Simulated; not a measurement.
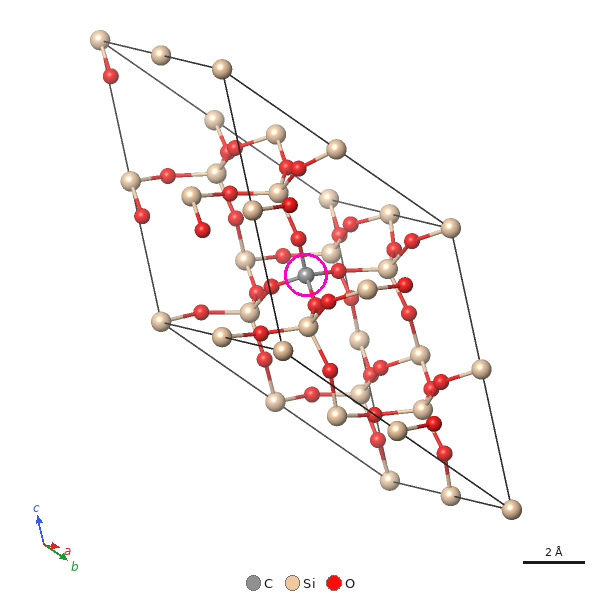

A ball-and-stick rendering, viewed slightly off an axis. The lines enclose the supercell; boundary atoms appear with their images. The host is SiO2, in a cell of 48 sites, and the cell is neutral. A ring marks the defect's site.

**What imperfection does the supercell contain?**

Carbon on a silicon site (a substitutional impurity). It is bonded to four O in a tetrahedral arrangement at about 1.4 Å.

The atoms were relaxed in the host's cell with DFT PBE, scalar-relativistic, plane waves, PAW.

The PBE relaxation behind this (48 atoms in its input) took 87 s on 8 threads of Intel Xeon at 2.5 GHz (Skylake/Cascade Lake), with a peak memory of 2.7 GiB. The machine was shared with other jobs. The program was a development build.
